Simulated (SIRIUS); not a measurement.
System: PrBi, space group Fm-3m (No. 225).

The given structure:
```
Bi Pr
1.0
     0.00000    3.22400    3.22400
     3.22400    0.00000    3.22400
     3.22400    3.22400    0.00000
Bi Pr
1 1
Direct
  0.50000 0.50000 0.50000
  0.00000 0.00000 0.00000
```

Method: all-electron LAPW DFT, collinear spins; energies at scaled volumes of the given cell, shape and fractions fixed, counted from the fit's minimum, third-order Birch-Murnaghan fit (SIRIUS 7.12.0). Level: PBE, collinear spin, no spin-orbit coupling.

```tsv
setting	value
k mesh	7×7×7
occupations	Fermi–Dirac
smearing width	0.05 eV
potentials	all electron FP LAPW
program settings	basis apw+lo standard, gk cutoff 3.51 1/bohr, pw cutoff 20 1/bohr
```

Predict the energy against volume. The volume takes the values 31.50, 32.17, 32.84, 33.51, 34.18, 34.85, 35.52 Å³/atom.

A third-order Birch–Murnaghan fit gives V0 = 34.76 Å³/atom, B0 = 41.5 GPa and B′ = 4.9. The energy is 48.13 meV/atom at volume 31.50 Å³/atom and 2.01 meV/atom at 35.52 Å³/atom; the lowest computed point is at volume 34.85 Å³/atom (0.18 meV/atom).

```tsv
volume (Å³/atom)	energy (meV/atom)
31.50	48.13
32.17	29.13
32.84	15.49
33.51	6.19
34.18	1.20
34.85	0.18
35.52	2.01
```

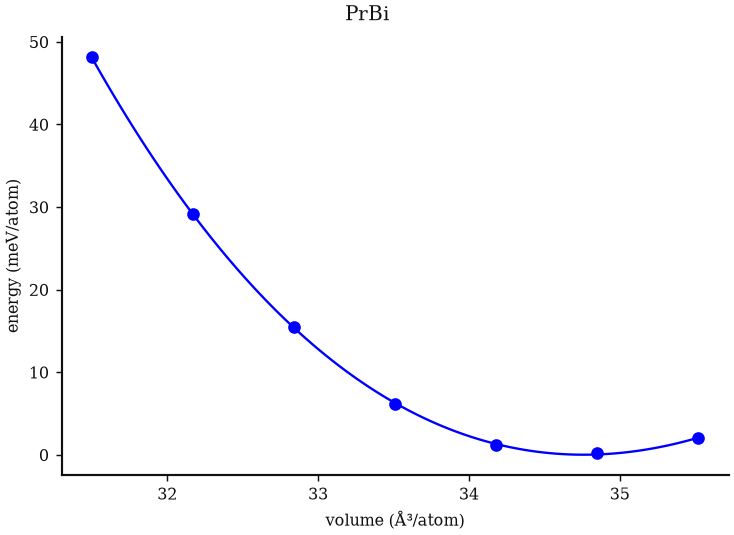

Caveats: may lie on a higher state; spin-orbit coupling left out, heavy elements.

Timing: the PBE equation of state behind this (2 atoms in its input) took 50 min of wall time on one thread of Intel Xeon Platinum 8259CL (Skylake/Cascade Lake). The host was shared, so the time is rough.
